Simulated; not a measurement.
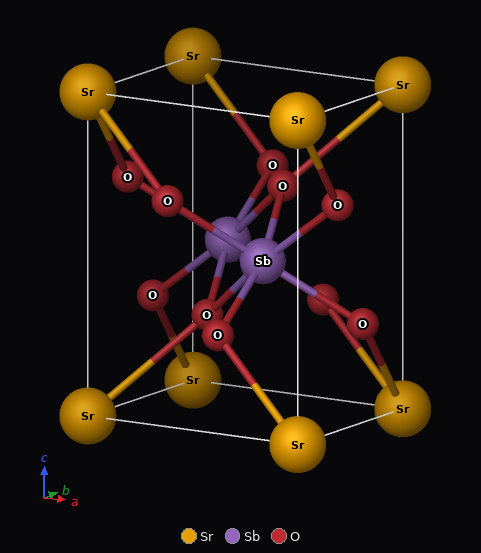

The figure gives a ball-and-stick picture of the atoms, viewed slightly off an axis. One conventional unit cell is framed, with atoms on its boundary repeated. Cell: a = 5.32 Å, b = 5.32 Å, c = 5.41 Å, α = 90.00°, β = 90.00°, γ = 120.00°.

This is a measured structure from the Crystallography Open Database, scaled to 102.7 % of the listed volume, not relaxed. An electronic-structure calculation with the program was run on it.

### What is this?

Formula: SrSb2O6. Its lattice is primitive hexagonal, its space group P-31m (No. 162). It has 9 atoms to the cell (1 Sr, 2 Sb, 6 O). About every Sr there are six O in a distorted octahedral arrangement at about 2.6 Å. Sb is surrounded by six O in a distorted octahedral arrangement at about 2.0 Å. O bonds to two Sb and one Sr (about 2.0 Å to Sb, 2.6 Å to Sr). With all bonds counted the structure is a three-dimensional framework. Leaving out the bonds to Sr, what remains is SbO3 layers parallel to (001).

The calculation used DFT, PAW plane waves, r2SCAN, with plane-wave cutoff 500 eV, k-points about 0.23 Å⁻¹ apart, Fermi-Dirac smearing of 0.019 eV, no spin polarisation.

### How large a gap does the method give, if there is one?

An insulator at this level, with a gap of 3.71 eV on the k-mesh.

### How are the electrons shared out in a Bader analysis?

Sr +1.73 e; Sb +3.10 e; O -1.32 e.

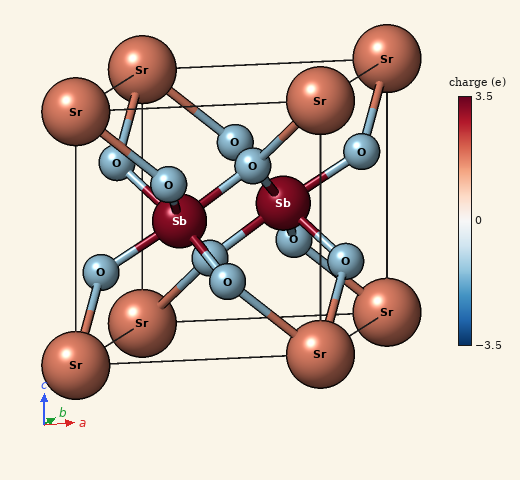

The atoms coloured by those charges. The run's cell of 9 atoms is drawn, so axes and origin can differ from the first picture.

### Can this geometry be taken as optimised?

No. The largest force is 1.10 eV/Å, on O. The pressure is 2.3 GPa, so the cell would expand. The stress isn't hydrostatic: its largest component is 5.1 GPa in size.

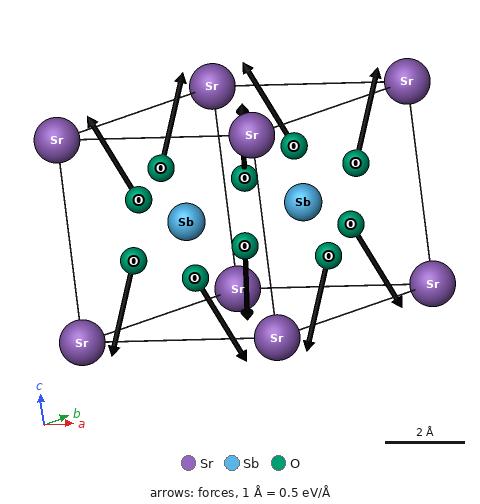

The forces as arrows. The run's cell of 9 atoms is drawn, so axes and origin can differ from the first picture.

Timing: the run behind this (9 atoms in its input) took 69 s of wall time on one thread (processor not recorded). The program was a development build.
